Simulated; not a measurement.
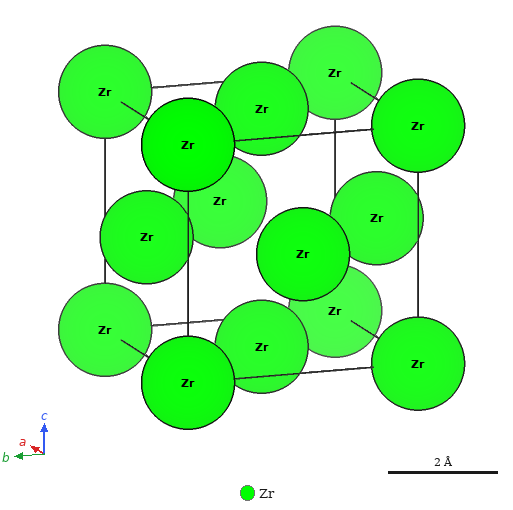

We look at a spheres-only model of the crystal from a general direction. One conventional unit cell is framed, with atoms on its boundary repeated.

Cell dimensions are a = 4.527 Å, b = 4.527 Å, c = 4.527 Å, α = 90.00°, β = 90.00°, γ = 90.00°.

Question: How many atoms does the box hold, once sharing is allowed for?

Answer: 4 (zirconium), counting shared atoms by their share.

Question: Which Bravais lattice does it have?

Answer: Face-centred cubic.

Question: Determine the space group.

Answer: Fm-3m (No. 225), with Zr on 4a.

Question: What is the name of this structure type?

Answer: Face-centred cubic (Cu type).

The model was built from a structure based on an entry of the Crystallography Open Database. A relaxation with DFT PBE, scalar-relativistic, plane waves, PAW gave the geometry drawn.

Timing: a run of the PBE cell relaxation behind this took 9.2 s on one thread of Arm Neoverse V1. The host was shared, and the program was a development build.
